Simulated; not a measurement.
## Run report: ZnS, geometry relaxation

ZnS (F-43m, 2 atoms in the cell), computed with DFT PBE, scalar-relativistic, plane waves, PAW, no spin polarisation.

The structure derives from a Materials Project entry.

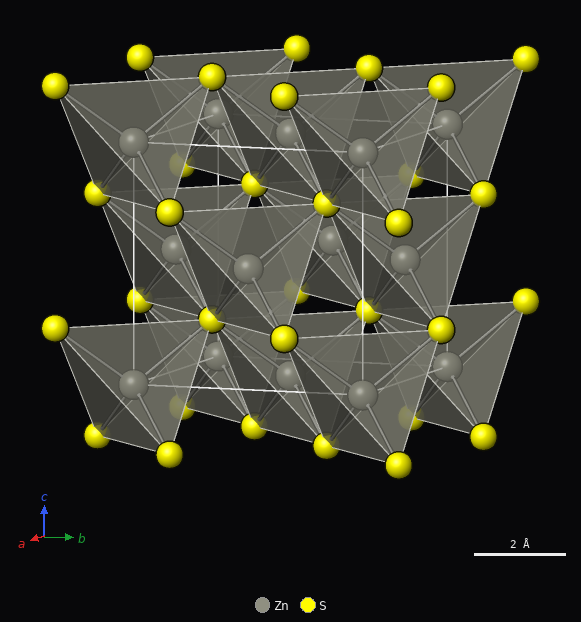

**Figure 1.** The starting structure (polyhedral view of the cell 4 times as large as that of the calculation, set on its symmetry axes, seen slightly off an axis; polyhedra are completed across the faces of the cell).

Key numbers:

```json
{"quantity": "outcome", "value": "converged"}
{"quantity": "space group (tolerance 0.01 Å)", "value": "F-43m (216)"}
{"quantity": "electrons treated", "value": "18"}
{"quantity": "free energy", "value": "−4222.7344 eV"}
{"quantity": "Fermi energy", "value": "6.523 eV"}
{"quantity": "gap on the k-point mesh", "value": "2.02 eV"}
{"quantity": "pressure", "value": "0.05 GPa"}
{"quantity": "final volume", "value": "40.30 Å³"}
{"quantity": "largest force (length of the vector) at the end", "value": "under 0.001 eV/Å"}
{"quantity": "final cell", "value": "a = 3.848 Å, b = 3.848 Å, c = 3.848 Å, α = 60.00°, β = 60.00°, γ = 60.00°"}
{"quantity": "hardware", "value": "4 threads of AMD EPYC (Zen 3), 24 GiB of memory available, shared host"}
{"quantity": "wall time", "value": "2.7 s (CPU time 9.4 s)"}
{"quantity": "peak memory", "value": "0.42 GiB"}
```

Input:
```yaml
crystal:
  lattice:
    - [0.0, 2.6936828773, 2.6936828773]
    - [2.6936828773, 0.0, 2.6936828773]
    - [2.6936828773, 2.6936828773, 0.0]
  atoms:
    - { symbol: Zn, position: [0.0, 0.0, 0.0] }
    - { symbol: S, position: [0.25, 0.25, 0.25] }
basis:
  ecutwfc: 420
kpoints:
  mp_grid: { grid: [10, 10, 10] }
hamiltonian:
  xc: pbe
scf:
  occupations: { method: gaussian, width: 0.02 }
output:
  forces: true
  stress: true
  eigenvalues: true
  write_density: true
  write_potential: true
  elf: true
  volumetric_format: npy
relax:
  adjacent_minimum: "off"
  f_tol: 0.005
  max_steps: 80
  cell: { stress_tol: 0.05 }
```

Command:
```bash
dft run input.yaml --threads 4 --pin off --max-ram 8192MiB --backend cpu --events-out ev --progress --plain --runs-dir out
```

What the program printed:
```
Engine: dft, x86_64-unknown-linux-gnu
Pseudopotentials: kind: paw
Pseudopotential: Zn, paw, valence charge 12, recommended cutoff 420 eV (normal), Zn.paw
Pseudopotential: S, paw, valence charge 6, recommended cutoff 420 eV (normal), S.paw
Functional definition: PBE
  parameter kappa = 0.804
  parameter beta = 0.06672455060314922
  exchange = pbe_x(kappa = kappa, mu = beta*pi^2/3)
  correlation = pbe_c(beta = beta)
Crystal: 2 atoms, lattice volume = 39.090 Å³
Basis set: ecut = 420 eV, 749 PW (Γ), exchange–correlation on 54×54×54 points (8 copies of the dense FFT grid, shifted against one another)
Bands: 13, of which v1, the nominal top of the filled ones, is band 9 counted from 1 (8 counted from 0)
Symmetry: 24 space group operations
Space group: F-43m (ITA 216), of the structure as read, at distance tolerance 3.4e-5 Å
k-points: 47 of 1000 (time reversal used)
Non-local potential: Zn, projectors of the file, l = 0: 2, l = 1: 2, l = 2: 3, l = 3: 1
Non-local potential: S, projectors of the file, l = 0: 2, l = 1: 2, l = 2: 2
PAW form: soft (Blöchl's): semilocal exchange-correlation on the pseudo side does not see the compensation charge
PAW one-centre angular grid: Zn, 590 points (default); XC on 64 Gauss nodes
PAW one-centre angular grid: S, 110 points (default); XC on 64 Gauss nodes
Initial density: superposition of atomic densities (neutral atoms: chi_scale 0, normalization atom), corrected by the library's trained network
Initial wavefunctions: pseudopotential atomic-orbital guess
Functional: x = pbe(κ = 0.804, μ = 0.2195149727645171), c = pbe(β = 0.06672455060314922)
SCF iter   1: F=—  HF=-4222.725482 eV  |F-HF|=—  |Δ(HF+E_count)|=         —  Δρ=6.00e-4  dr2=1.80e-4  ethr=1.77e-3  ⟨swp⟩=5.8  Hψ=3699  notcnv=0
preconditioner: auto → none  [insulator: Δε(μ)=2.142 eV  Ē_g=12.247 eV  σ=0.020 eV  W_gap=1.00  n_scr=14 (ndim 8)  ℏωp=25.2 eV  f_vac=0.025  D(μ)=0.00/eV (n_scr^D=0)  ε∞_Penn≈5.2]
SCF iter   2: F=—  HF=-4222.725693 eV  |F-HF|=—  |Δ(HF+E_count)|=   2.12e-4  Δρ=5.26e-4  dr2=5.00e-5  ethr=9.98e-7  ⟨swp⟩=2.4  Hψ=1556  notcnv=0
SCF iter   3: F=—  HF=-4222.725721 eV  |F-HF|=—  |Δ(HF+E_count)|=   2.83e-5  Δρ=1.51e-4  dr2=6.38e-6  ethr=2.78e-7  ⟨swp⟩=2.0  Hψ=985  notcnv=0
SCF iter   4: F=—  HF=-4222.725731 eV  |F-HF|=—  |Δ(HF+E_count)|=   9.30e-6  Δρ=6.94e-5  dr2=9.57e-7  ethr=3.55e-8  ⟨swp⟩=2.0  Hψ=987  notcnv=0
SCF iter   5: F=—  HF=-4222.725734 eV  |F-HF|=—  |Δ(HF+E_count)|=   3.04e-6  Δρ=3.24e-5  dr2=2.69e-7  ethr=5.31e-9  ⟨swp⟩=2.0  Hψ=1034  notcnv=0
SCF iter   6: F=-4222.725734 eV  HF=-4222.725734 eV  |F-HF|=8.43e-9  |Δ(HF+E_count)|=   4.72e-7  Δρ=3.64e-6  dr2=2.31e-9  ethr=5.56e-10  ⟨swp⟩=9.1  Hψ=4570  notcnv=0
SCF 1 converged in 6 iterations: F = -4222.725734 eV  dr2 = 2.31e-9
  greatest PAW one-centre occupation: 0.983 electrons in one spin orbital (limit 2), on the Zn atom at site 0 (counted from 0), in its partial waves of l = 2
relax step   1: F+E_penalty+E_count = -4222.72573426 eV  Δ(F+E_penalty+E_count) = +0.000e0 eV  max|allowed force component| = 1.943e-16 eV/Å  Δτ_max = 0.0000 Å  P = +2.319 GPa  Ω = 39.090 Å³  (6 SCF iters, dr2 threshold 1.00e-7 eV, accepted)
Crystal: 2 atoms, lattice volume = 39.778 Å³
Initial density: handed on by an earlier stage of this run
Initial wavefunctions: those handed on with the density
iter 1 solved again at ethr=1.41e-6 eV; its pass at ethr=3.10e-3 eV (dr2=2.55e-4 eV) is discarded
SCF iter   1: F=—  HF=-4222.732509 eV  |F-HF|=—  |Δ(HF+E_count)|=         —  Δρ=7.95e-4  dr2=2.33e-4  ethr=1.41e-6  ⟨swp⟩=2.0  Hψ=4586  notcnv=0
preconditioner: auto → none  [insulator: Δε(μ)=2.073 eV  Ē_g=12.162 eV  σ=0.020 eV  W_gap=1.00  n_scr=14 (ndim 8)  ℏωp=25.0 eV  f_vac=0.029  D(μ)=0.00/eV (n_scr^D=0)  ε∞_Penn≈5.2]
SCF iter   2: F=—  HF=-4222.732476 eV  |F-HF|=—  |Δ(HF+E_count)|=   3.33e-5  Δρ=2.74e-4  dr2=3.22e-5  ethr=1.30e-6  ⟨swp⟩=3.0  Hψ=1034  notcnv=0
SCF iter   3: F=—  HF=-4222.732488 eV  |F-HF|=—  |Δ(HF+E_count)|=   1.27e-5  Δρ=2.65e-4  dr2=1.48e-5  ethr=1.79e-7  ⟨swp⟩=2.0  Hψ=987  notcnv=0
SCF iter   4: F=—  HF=-4222.732486 eV  |F-HF|=—  |Δ(HF+E_count)|=   1.99e-6  Δρ=3.20e-5  dr2=3.49e-7  ethr=8.22e-8  ⟨swp⟩=2.0  Hψ=963  notcnv=0
SCF iter   5: F=-4222.732486 eV  HF=-4222.732486 eV  |F-HF|=2.38e-8  |Δ(HF+E_count)|=   6.51e-8  Δρ=1.22e-5  dr2=3.53e-8  ethr=1.11e-9  ⟨swp⟩=9.9  Hψ=4748  notcnv=0
SCF 2 converged in 5 iterations: F = -4222.732486 eV  dr2 = 3.53e-8
relax step   2: F+E_penalty+E_count = -4222.73248638 eV  Δ(F+E_penalty+E_count) = -6.752e-3 eV  max|allowed force component| = 7.170e-17 eV/Å  Δτ_max = 0.0000 Å  P = +0.982 GPa  Ω = 39.778 Å³  energy of the carried Pulay correction = -2.885e-4 eV  (5 SCF iters, dr2 threshold 2.00e-7 eV, accepted)
Crystal: 2 atoms, lattice volume = 40.299 Å³
iter 1 solved again at ethr=9.88e-7 eV; its pass at ethr=3.10e-3 eV (dr2=1.78e-4 eV) is discarded
SCF iter   1: F=—  HF=-4222.733933 eV  |F-HF|=—  |Δ(HF+E_count)|=         —  Δρ=5.64e-4  dr2=1.21e-4  ethr=9.88e-7  ⟨swp⟩=2.0  Hψ=4396  notcnv=0
preconditioner: auto → none  [insulator: Δε(μ)=2.017 eV  Ē_g=12.099 eV  σ=0.020 eV  W_gap=1.00  n_scr=14 (ndim 8)  ℏωp=24.8 eV  f_vac=0.030  D(μ)=0.00/eV (n_scr^D=0)  ε∞_Penn≈5.2]
SCF iter   2: F=—  HF=-4222.733930 eV  |F-HF|=—  |Δ(HF+E_count)|=   3.58e-6  Δρ=2.04e-4  dr2=1.70e-5  ethr=6.72e-7  ⟨swp⟩=3.0  Hψ=1022  notcnv=0
SCF iter   3: F=—  HF=-4222.733933 eV  |F-HF|=—  |Δ(HF+E_count)|=   2.74e-6  Δρ=1.89e-4  dr2=8.18e-6  ethr=9.42e-8  ⟨swp⟩=2.0  Hψ=987  notcnv=0
SCF iter   4: F=—  HF=-4222.733931 eV  |F-HF|=—  |Δ(HF+E_count)|=   1.39e-6  Δρ=2.39e-5  dr2=1.75e-7  ethr=1.11e-9  ⟨swp⟩=7.2  Hψ=4395  notcnv=0
SCF iter   5: F=-4222.733931 eV  HF=-4222.733931 eV  |F-HF|=1.52e-8  |Δ(HF+E_count)|=   3.85e-8  Δρ=8.97e-6  dr2=1.95e-8  ethr=9.73e-10  ⟨swp⟩=9.8  Hψ=4644  notcnv=0
SCF 3 converged in 5 iterations: F = -4222.733931 eV  dr2 = 1.95e-8
relax step   3: F+E_penalty+E_count = -4222.73393121 eV  Δ(F+E_penalty+E_count) = -1.445e-3 eV  max|allowed force component| = 1.064e-16 eV/Å  Δτ_max = 0.0000 Å  P = +0.050 GPa  Ω = 40.299 Å³  energy of the carried Pulay correction = -5.037e-4 eV  (5 SCF iters, dr2 threshold 2.00e-7 eV, accepted)
Initial wavefunctions: pseudopotential atomic-orbital guess (no wavefunctions were taken with the density)
iter 1 solved again at ethr=2.05e-7 eV; its pass at ethr=3.10e-3 eV (dr2=3.70e-5 eV) is discarded
SCF iter   1: F=—  HF=-4222.734071 eV  |F-HF|=—  |Δ(HF+E_count)|=         —  Δρ=1.74e-4  dr2=5.34e-7  ethr=2.05e-7  ⟨swp⟩=3.0  Hψ=5301  notcnv=0
preconditioner: auto → none  [insulator: Δε(μ)=2.018 eV  Ē_g=12.098 eV  σ=0.020 eV  W_gap=1.00  n_scr=14 (ndim 8)  ℏωp=24.8 eV  f_vac=0.029  D(μ)=0.00/eV (n_scr^D=0)  ε∞_Penn≈5.2]
SCF iter   2: F=—  HF=-4222.734339 eV  |F-HF|=—  |Δ(HF+E_count)|=   2.68e-4  Δρ=1.03e-4  dr2=7.72e-7  ethr=2.97e-9  ⟨swp⟩=2.0  Hψ=1022  notcnv=0
SCF iter   3: F=—  HF=-4222.734413 eV  |F-HF|=—  |Δ(HF+E_count)|=   7.43e-5  Δρ=3.63e-5  dr2=1.67e-7  ethr=2.97e-9  ⟨swp⟩=2.0  Hψ=988  notcnv=0
SCF iter   4: F=—  HF=-4222.734423 eV  |F-HF|=—  |Δ(HF+E_count)|=   9.68e-6  Δρ=6.11e-6  dr2=1.97e-9  ethr=9.28e-10  ⟨swp⟩=2.0  Hψ=987  notcnv=0
SCF iter   5: F=—  HF=-4222.734423 eV  |F-HF|=—  |Δ(HF+E_count)|=   3.35e-7  Δρ=7.27e-7  dr2=5.56e-11  ethr=1.09e-11  ⟨swp⟩=2.6  Hψ=1057  notcnv=0
SCF iter   6: F=-4222.734423 eV  HF=-4222.734423 eV  |F-HF|=1.09e-11  |Δ(HF+E_count)|=   4.39e-9  Δρ=9.22e-8  dr2=3.30e-12  ethr=1.00e-12  ⟨swp⟩=5.7  Hψ=2558  notcnv=0
SCF 4 converged in 6 iterations: F = -4222.734423 eV  dr2 = 3.30e-12
relax step   4: F+E_penalty+E_count = -4222.73442299 eV  Δ(F+E_penalty+E_count) = -4.918e-4 eV  max|allowed force component| = 7.633e-17 eV/Å  Δτ_max = 0.0000 Å  P = +0.049 GPa  Ω = 40.299 Å³  stress off target by 4.93e-2 GPa  SCF on the basis re-selected at this cell (its energy is not comparable with the rows above)  (6 SCF iters)
```

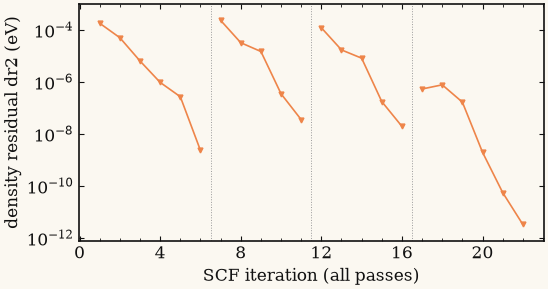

**Figure 2.** Convergence of the self-consistent field: density residual dr2 against the SCF iteration. The dotted lines part the SCF passes of the relaxation: geometry steps, rejected trials and re-solves on a re-selected basis. The passes take 6, 5, 5 and 6 iterations.

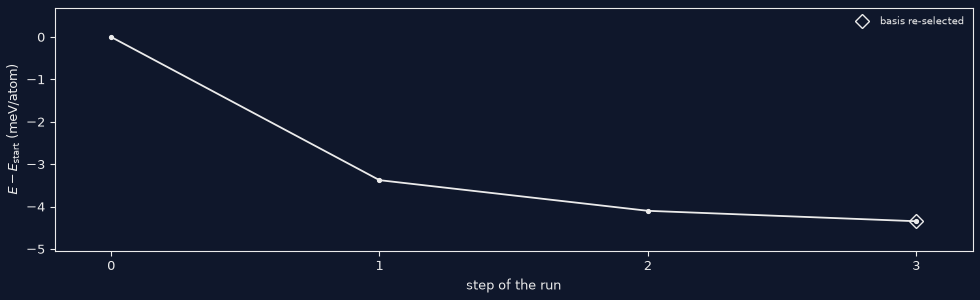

**Figure 3.** Progress of the relaxation, step by step (the first geometry is step 0 here and step 1 in the log).

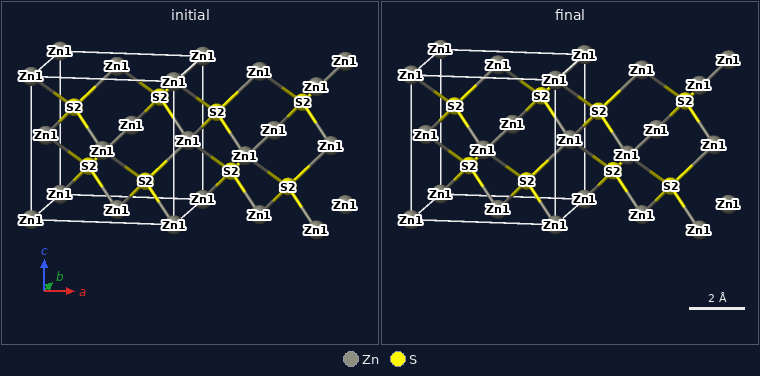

**Figure 4.** Before (left) and after (right) the relaxation, at one scale (ball-and-stick view of the cell 4 times as large as that of the calculation, set on its symmetry axes, repeated 2 × 1 × 1, seen slightly off an axis). After 2 geometry steps the energy has fallen by 4.1 meV per atom. All forces vanish by symmetry, so only the cell relaxes. The pressure goes from 2.32 to 0.05 GPa. No atom moves by more than 0.005 Å relative to the cell. The volume changes by +3.1 %, with a = b = c 5.387 → 5.442 Å (+1.0 %). Distances before and after: Zn1–S2 2.333 → 2.357 Å. The space group stays F-43m (No. 216). A last SCF at the same geometry on a re-selected plane-wave basis shifts the energy by −0.2 meV per atom. (Atoms are counted from 1 in the order of the input.)

```
basis re-selected at this cell: Δ(F+E_penalty+E_count) = -4.918e-4 eV, ΔP = -0.000 GPa vs the last step (what re-selecting the basis moved, of the pressure what is left beyond the Pulay correction that the steps carried, after the strain that the cell walked since its last selection, with what the two solves' SCF thresholds leave and, on support functions, any second-order correction that the steps lacked; it is no measure of the basis error at this ecutwfc). This SCF's stress stands 4.93e-2 GPa from its target on what of the cell is left free (relax.cell.stress_tol is 5.00e-2 GPa) and its largest allowed force component is 7.63e-17 eV/Å (relax.f_tol is 5.00e-3 eV/Å): within both
SCF converged after 6 iterations
Free energy (F): -4222.734423 eV
Harris-Foulkes:  -4222.734423 eV  (|F-HF|=1.09e-11)
Internal energy: -4222.734423 eV  (E = F + TS)
E sigma→0 (E₀):  -4222.734423 eV
Fermi energy:    6.523393 eV
--- Per-component energies (eV) ---
  E_band       = 1.460767
  E_kinetic    = 237.813062
  E_local      = -2054.719716  (includes V_loc(G=0)·N_el)
  E_nonlocal   = 642.901465
  E_hartree    = 858.692607
  E_xc         = -234.120313
  E_vxc        = -139.176972  (∫ρ·V_xc dr)
  E_paw        = -2428.744500  (= ΣΔE_a)
  E_vpaw       = -402.741975  (= ΣTr[D̂ρ^β])
  E_aug_tail   = -0.000348  (compensation charges beyond the density's cutoff)
  E_ewald      = -1244.556680
  E_smearing   = -0.000000  (= −TS)
  E_closure    = 0.000000  (closes the sum)
  Σ components = -4222.734423   (vs F -4222.734423, Δ=0.00e0)
--- Forces (eV/Å), atoms counted from 1 ---
  atom   1  Zn     0.00000000    -0.00000000    -0.00000000
  atom   2  S      0.00000000     0.00000000     0.00000000
  max |Σ_I F_I| component: 5.55e-17 eV/Å
--- Stress (GPa, compression-positive) ---
        0.049305      -0.000000      -0.000000
       -0.000000       0.049305       0.000000
       -0.000000       0.000000       0.049305
  P = ⅓ Tr σ = 0.0493 GPa (0.493 kbar)
--- Band table (eV; the first three rows and the last of 47) ---
  k-point 0: bands = ["-7.4829", "-0.7397", "-0.7397", "-0.7397", "-0.2644", "-0.2644", "5.5143", "5.5143", "5.5143", "7.5323", "11.8986", "11.8986", "11.8986"]
  k-point 1: bands = ["-7.4101", "-0.7387", "-0.7265", "-0.7265", "-0.2656", "-0.2656", "4.7320", "5.4207", "5.4207", "8.1453", "11.8022", "12.0636", "12.0636"]
  k-point 2: bands = ["-7.2093", "-0.7181", "-0.6939", "-0.6939", "-0.2656", "-0.2656", "3.4020", "5.1931", "5.1931", "8.8097", "12.0028", "12.3938", "12.3938"]
  k-point 46: bands = ["-6.2892", "-0.6199", "-0.4671", "-0.3508", "-0.2654", "0.0984", "1.0283", "2.9124", "2.9264", "10.8240", "11.1630", "13.8052", "14.0391"]
--- Relaxed structure (3 steps of the walk, 3 accepted, 1 SCFs on fresh bases) ---
  F+E_penalty+E_count = -4222.73442299 eV   max|allowed force component| = 7.633e-17 eV/Å   (the final SCF, on the basis selected at the relaxed cell)
  cell:  # Å, volume = 40.2986 Å³
    - [3.464852982369001e-33, 2.7211543721098566, 2.7211543721098566]
    - [2.7211543721098566, 3.426637692122284e-33, 2.7211543721098566]
    - [2.7211543721098566, 2.7211543721098566, 4.038082336069755e-33]
  atoms:
    - { symbol: Zn, position: [-4.537983105184033e-34, 2.6015783746921285e-34, 5.739857387426845e-34] }
    - { symbol: S, position: [0.25, 0.25, 0.25] }
```

Trajectory as extended XYZ (Å, eV, eV/Å), 4 frames, from step=1 to step=4:
```
2
Lattice="0.0000 2.6937 2.6937 2.6937 0.0000 2.6937 2.6937 2.6937 0.0000" Properties=species:S:1:pos:R:3:forces:R:3 step=1 energy=-4222.72573 pressure_GPa=2.32
Zn    0.0000    0.0000    0.0000    0.0000   0.0000   0.0000
S     1.3468    1.3468    1.3468    0.0000   0.0000   0.0000
2
Lattice="0.0000 2.7094 2.7094 2.7094 0.0000 2.7094 2.7094 2.7094 0.0000" Properties=species:S:1:pos:R:3:forces:R:3 step=2 energy=-4222.73249 pressure_GPa=0.98
Zn    0.0000    0.0000    0.0000    0.0000   0.0000   0.0000
S     1.3547    1.3547    1.3547    0.0000   0.0000   0.0000
2
Lattice="0.0000 2.7212 2.7212 2.7212 0.0000 2.7212 2.7212 2.7212 0.0000" Properties=species:S:1:pos:R:3:forces:R:3 step=3 energy=-4222.73393 pressure_GPa=0.05
Zn    0.0000    0.0000    0.0000    0.0000   0.0000   0.0000
S     1.3606    1.3606    1.3606    0.0000   0.0000   0.0000
2
Lattice="0.0000 2.7212 2.7212 2.7212 0.0000 2.7212 2.7212 2.7212 0.0000" Properties=species:S:1:pos:R:3:forces:R:3 step=4 energy=-4222.73442 pressure_GPa=0.05
Zn    0.0000    0.0000    0.0000    0.0000   0.0000   0.0000
S     1.3606    1.3606    1.3606    0.0000   0.0000   0.0000
```

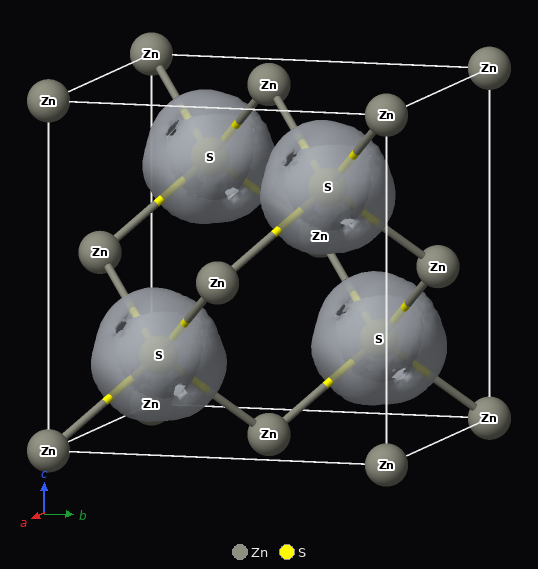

**Figure 5.** Isosurface of the ELF at 0.8 (grey), seen slightly off an axis. Only the valence region is drawn (cores and ρ < 0.01 e/Å³ removed). Sticks mark near contacts. The outline is the cell set on symmetry axes. Profiles from the grid: Zn–S (2.36 Å): the ELF is about 0.55 at the midpoint. The plotted fields are those of the smooth pseudo-waves, so they aren't physical inside the PAW spheres.

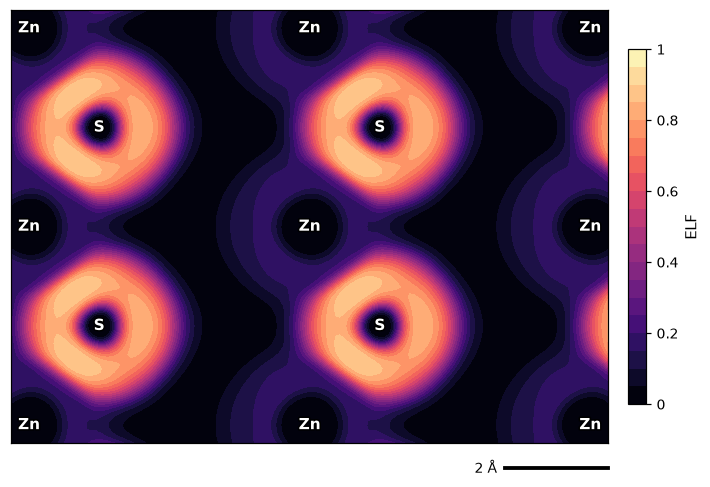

**Figure 6.** ELF on the (101) plane of the conventional cell. Zn–S (2.36 Å): the ELF is about 0.55 at the midpoint.
